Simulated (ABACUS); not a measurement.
BaMn2As2: single-point calculation (part 1 of 3)

BaMn2As2 (I4/mmm, 5 atoms in the cell), computed with Kohn-Sham DFT of a periodic cell, PBEsol, PseudoDojo NC SR 0.4.1 PBEsol standard, spin-polarised (ABACUS 3.10.1).

The structure derives from a Materials Project entry.

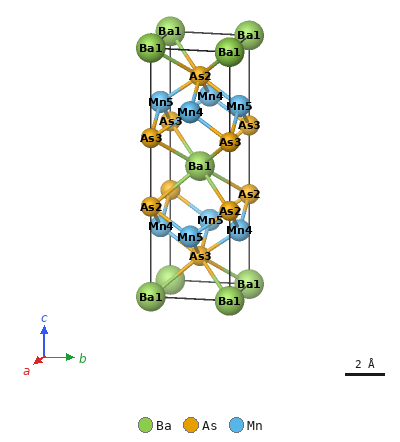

**Figure 1.** The structure (ball-and-stick view of the cell 2 times as large as that of the calculation, set on its symmetry axes, seen slightly off an axis; atoms are numbered from 1 in the order of the input). An atom can appear more than once, as a periodic image.

**Input**
```
INPUT_PARAMETERS
suffix              BaMn2As2
calculation         scf
basis_type          pw
pseudo_dir          ./
symmetry            1
dft_functional      pbesol
ecutwfc             97
pseudo_rcut         7
nspin               2
nbands              46
ks_solver           dav
smearing_method     fd
smearing_sigma      0.00367493
scf_thr             1e-08
scf_nmax            100
mixing_type         broyden
mixing_beta         0.4
cal_force           1
cal_stress          1
kpar                4
```

**File STRU**
```
ATOMIC_SPECIES
Ba 137.3270 Ba.upf
As 74.9216 As.upf
Mn 54.9380 Mn.upf

LATTICE_CONSTANT
1.8897261246

LATTICE_VECTORS
-2.1318397545 2.1318397545 6.6904855244
2.1318397545 -2.1318397545 6.6904855244
2.1318397545 2.1318397545 -6.6904855244

ATOMIC_POSITIONS
Direct

Ba
0.0
1
0.0000000000 0.0000000000 0.0000000000 1 1 1 mag 0

As
0.0
2
0.3619232800 0.3619232800 0.0000000000 1 1 1 mag 0
0.6380767200 0.6380767200 0.0000000000 1 1 1 mag 0

Mn
0.0
2
0.2500000000 0.7500000000 0.5000000000 1 1 1 mag 4
0.7500000000 0.2500000000 0.5000000000 1 1 1 mag 4
```

**File KPT**
```
K_POINTS
0
Gamma
9 9 9 0 0 0
```

Launched with:
```bash
OMP_NUM_THREADS=1 mpirun -np 4 abacus > log
```

**The program's output**
```
ABACUS v3.10.1

               Atomic-orbital Based Ab-initio Computation at UStc

 ------------------------------------------------------------------------------------

 READING GENERAL INFORMATION
                           global_out_dir = OUT.BaMn2As2/
                           global_in_card = INPUT
                               pseudo_dir = ./
                              orbital_dir =
                                    DSIZE = 4
                                    GSIZE = 1

 READING UNITCELL INFORMATION
                                    ntype = 3
                  lattice constant (Bohr) = 1.88973
              lattice constant (Angstrom) = 1

 READING ATOM TYPE 1
                               atom label = Ba
                      L=0, number of zeta = 1
                      L=1, number of zeta = 1
                      L=2, number of zeta = 1
             number of atom for this type = 1
               magnetization of element 1 = 0

 READING ATOM TYPE 2
                               atom label = As
                      L=0, number of zeta = 1
                      L=1, number of zeta = 1
                      L=2, number of zeta = 1
             number of atom for this type = 2
               magnetization of element 2 = 0

 READING ATOM TYPE 3
                               atom label = Mn
                      L=0, number of zeta = 1
                      L=1, number of zeta = 1
                      L=2, number of zeta = 1
             number of atom for this type = 2
               magnetization of element 3 = 4

                        TOTAL ATOM NUMBER = 5
DIRECT COORDINATES
    atom                   x                   y                   z     mag                  vx                  vy                  vz
taud_Ba1            0.0000000000        0.0000000000        0.0000000000  0.0000        0.0000000000        0.0000000000        0.0000000000
taud_As1            0.3619232800        0.3619232800        0.0000000000  0.0000        0.0000000000        0.0000000000        0.0000000000
taud_As2            0.6380767200        0.6380767200        0.0000000000  0.0000        0.0000000000        0.0000000000        0.0000000000
taud_Mn1            0.2500000000        0.7500000000        0.5000000000  4.0000        0.0000000000        0.0000000000        0.0000000000
taud_Mn2            0.7500000000        0.2500000000        0.5000000000  4.0000        0.0000000000        0.0000000000        0.0000000000

                          Volume (Bohr^3) = 820.774
                             Volume (A^3) = 121.626

 Lattice vectors: (Cartesian coordinate: in unit of a_0)
             -2.13184            +2.13184            +6.69049
             +2.13184            -2.13184            +6.69049
             +2.13184            +2.13184            -6.69049
 Reciprocal vectors: (Cartesian coordinate: in unit of 2 pi/a_0)
                   +0           +0.234539           +0.074733
            +0.234539                  +0           +0.074733
            +0.234539           +0.234539                  +0
 The esolver type has been set to : ksdft_pw

                PAO radial cut off (Bohr) = 7

 Read in pseudopotential file is Ba.upf
                     pseudopotential type = NC
          exchange-correlation functional = PBESOL
                 nonlocal core correction = 1
                        valence electrons = 10
                                     lmax = 2
                           number of zeta = 3
                     number of projectors = 6
                           L of projector = 0
                           L of projector = 0
                           L of projector = 1
                           L of projector = 1
                           L of projector = 2
                           L of projector = 2
                PAO radial cut off (Bohr) = 7

 Read in pseudopotential file is As.upf
                     pseudopotential type = NC
          exchange-correlation functional = PBESOL
                 nonlocal core correction = 1
                        valence electrons = 15
                                     lmax = 2
                           number of zeta = 3
                     number of projectors = 6
                           L of projector = 0
                           L of projector = 0
                           L of projector = 1
                           L of projector = 1
                           L of projector = 2
                           L of projector = 2
                PAO radial cut off (Bohr) = 7

 Read in pseudopotential file is Mn.upf
                     pseudopotential type = NC
          exchange-correlation functional = PBESOL
                 nonlocal core correction = 1
                        valence electrons = 15
                                     lmax = 2
                           number of zeta = 4
                     number of projectors = 6
                           L of projector = 0
                           L of projector = 0
                           L of projector = 1
                           L of projector = 1
                           L of projector = 2
                           L of projector = 2
     initial pseudo atomic orbital number = 43
 The readin total magnetization is 8

 SETUP THE ELECTRONS NUMBER
            electron number of element Ba = 10
      total electron number of element Ba = 10
            electron number of element As = 15
      total electron number of element As = 30
            electron number of element Mn = 15
      total electron number of element Mn = 30
            AUTOSET number of electrons:  = 70
                           occupied bands = 35
                                   NBANDS = 46
                                   NLOCAL = 45

%%%%%%%%%%%%%%%%%%%%%%%%%%%%%%%%%%%%%%%%%%%%%%%%%%%%%%%%%%%%%%%%%%%%%%%%%%%%%%%%%%%%%%%%%%%%%%%%%%%%%%%%%%
 Warning: the number of valence electrons in pseudopotential > 2 for Ba: [Xe] 6s2
 Warning: the number of valence electrons in pseudopotential > 5 for As: [Ar] 3d10 4s2 4p3
 Warning: the number of valence electrons in pseudopotential > 7 for Mn: [Ar] 3d5 4s2
 Pseudopotentials with additional electrons can yield (more) accurate outcomes, but may be less efficient.
 If you're confident that your chosen pseudopotential is appropriate, you can safely ignore this warning.
%%%%%%%%%%%%%%%%%%%%%%%%%%%%%%%%%%%%%%%%%%%%%%%%%%%%%%%%%%%%%%%%%%%%%%%%%%%%%%%%%%%%%%%%%%%%%%%%%%%%%%%%%%

 SETUP THE PLANE WAVE BASIS
 energy cutoff for charge/potential (unit:Ry) = 388
            fft grid for charge/potential = [ 90, 90, 90 ]
                        fft grid division = [ 1, 1, 1 ]
        big fft grid for charge/potential = [ 90, 90, 90 ]
                                     nbxx = 729000
                                     nrxx = 729000

 SETUP PLANE WAVES FOR CHARGE/POTENTIAL
                    number of plane waves = 106027
                         number of sticks = 4453

 PARALLEL PW FOR CHARGE/POTENTIAL
     PROC   COLUMNS(POT)             PW
        1           4453         106027
 --------------- sum -------------------
        1           4453         106027
                            number of |g| = 6089
                                  max |g| = 35.0951
                                  min |g| = 0

----------- Double Check Mixing Parameters Begin ------------
mixing_type: broyden
mixing_beta: 0.4
mixing_gg0: 1
mixing_gg0_min: 0.1
mixing_beta_mag: 1.6
mixing_gg0_mag: 0
mixing_ndim: 8
----------- Double Check Mixing Parameters End ------------

 LATTICE VECTORS: (CARTESIAN COORDINATE: IN UNIT OF A0)
             -2.13184            +2.13184            +6.69049
             +2.13184            -2.13184            +6.69049
             +2.13184            +2.13184            -6.69049
                       right hand lattice = 1
                                   NORM_A = 7.3384
                                   NORM_B = 7.3384
                                   NORM_C = 7.3384
                           ALPHA (DEGREE) = 146.224
                           BETA  (DEGREE) = 146.224
                           GAMMA (DEGREE) = 48.5147

 The lattice vectors have been changed (STRU_SIMPLE.cif)

(for optimal symmetric configuration:)
                             BRAVAIS TYPE = 6
                     BRAVAIS LATTICE NAME = 06. Tetrogonal I (body-centered)
                                    ibrav = 6
                                    IBRAV = 6
                                  BRAVAIS = BODY CENTERED TETROGONAL CELL
                       LATTICE CONSTANT A = 4.26368
                                C/A RATIO = 3.13836
Original cell was already a primitive cell.
                        ROTATION MATRICES = 16
              PURE POINT GROUP OPERATIONS = 16
                   SPACE GROUP OPERATIONS = 16
                              POINT GROUP = D_4h
               POINT GROUP IN SPACE GROUP = D_4h

 SETUP K-POINTS
                                    nspin = 2
                   Input type of k points = Monkhorst-Pack(Gamma)
                                   nkstot = 729
                       right hand lattice = 1
(for reciprocal lattice: )
                             BRAVAIS TYPE = 6
                     BRAVAIS LATTICE NAME = 06. Tetrogonal I (body-centered)
                                    ibrav = 6
                       right hand lattice = 1
(for k-lattice: )
                             BRAVAIS TYPE = 6
                     BRAVAIS LATTICE NAME = 06. Tetrogonal I (body-centered)
                                    ibrav = 6
                       right hand lattice = 1
                        ROTATION MATRICES = 16
                               nkstot_ibz = 75
K-POINTS REDUCTION ACCORDING TO SYMMETRY
     IBZ    DIRECT_X    DIRECT_Y    DIRECT_Z  WEIGHT  ibz2bz
       1  0.00000000  0.00000000  0.00000000  0.0014       0
       2 -0.11111111  0.00000000  0.11111111  0.0110       1
       3 -0.22222222  0.00000000  0.22222222  0.0110       2
       4 -0.33333333  0.00000000  0.33333333  0.0110       3
       5 -0.44444444  0.00000000  0.44444444  0.0110       4
       6  0.11111111  0.11111111 -0.22222222  0.0110      10
       7 -0.11111111 -0.22222222  0.33333333  0.0219      11
       8 -0.11111111 -0.33333333  0.44444444  0.0219      12
       9  0.44444444  0.11111111  0.44444444  0.0219      13
      10 -0.11111111  0.44444444 -0.33333333  0.0219      14
      11 -0.33333333  0.11111111  0.22222222  0.0219      15
      12 -0.22222222  0.11111111  0.11111111  0.0219      16
      13 -0.11111111  0.11111111  0.00000000  0.0055      17
      14 -0.22222222 -0.22222222  0.44444444  0.0110      20
      15  0.33333333  0.22222222  0.44444444  0.0219      21
      16  0.44444444  0.22222222  0.33333333  0.0219      22
      17 -0.22222222  0.44444444 -0.22222222  0.0219      23
      18 -0.22222222  0.33333333 -0.11111111  0.0219      24
      19 -0.22222222  0.22222222  0.00000000  0.0055      25
      20  0.33333333  0.33333333  0.33333333  0.0110      30
      21  0.44444444  0.33333333  0.22222222  0.0219      31
      22 -0.44444444  0.33333333  0.11111111  0.0219      32
      23 -0.33333333  0.33333333  0.00000000  0.0055      33
      24  0.44444444  0.44444444  0.11111111  0.0110      40
      25 -0.44444444  0.44444444  0.00000000  0.0055      41
      26 -0.11111111 -0.11111111  0.33333333  0.0110      91
      27 -0.11111111 -0.22222222  0.44444444  0.0219      92
      28  0.44444444  0.11111111  0.33333333  0.0219      93
      29 -0.11111111  0.11111111  0.11111111  0.0055      98
      30  0.22222222  0.22222222  0.44444444  0.0110     101
[... 45 further k points ...]

                               nkstot now = 75
[... K-POINTS DIRECT COORDINATES: 75 rows ...]

           k-point number in this process = 19
       minimum distributed K point number = 18
[... stars of the k points ...]
                             nks(nspin=2) = 38
                          nkstot(nspin=2) = 150

[... K-POINTS CARTESIAN COORDINATES: 38 rows ...]

[... K-POINTS DIRECT COORDINATES: 38 rows ...]

 SETUP PLANE WAVES FOR WAVE FUNCTIONS
     energy cutoff for wavefunc (unit:Ry) = 97
              fft grid for wave functions = [ 90, 90, 90 ]
                    number of plane waves = 16903
                         number of sticks = 1309

 PARALLEL PW FOR WAVE FUNCTIONS
     PROC   COLUMNS(POT)             PW
        1           1309          16903
 --------------- sum -------------------
        1           1309          16903

 SETUP NONLOCAL PSEUDOPOTENTIALS IN PLANE WAVE BASIS
 Ba non-local projectors:
 projector 1 L=0
 projector 2 L=0
 projector 3 L=1
 projector 4 L=1
 projector 5 L=2
 projector 6 L=2
 As non-local projectors:
 projector 1 L=0
 projector 2 L=0
 projector 3 L=1
 projector 4 L=1
 projector 5 L=2
 projector 6 L=2
 Mn non-local projectors:
 projector 1 L=0
 projector 2 L=0
 projector 3 L=1
 projector 4 L=1
 projector 5 L=2
 projector 6 L=2
      TOTAL NUMBER OF NONLOCAL PROJECTORS = 90

 Init Non-Local PseudoPotential table :
 Init Non-Local-Pseudopotential done.

                                     npwx = 13278

 Make real space PAO into reciprocal space.
       max mesh points in Pseudopotential = 701
     dq(describe PAO in reciprocal space) = 0.01
                                    max q = 1186
```

Time and hardware: a run of the PBEsol single point behind this (5 atoms in its input) took 18 min of wall time on 4 MPI ranks of Intel Xeon 6975P-C (Granite Rapids). The host was shared with other jobs, which can slow a run.
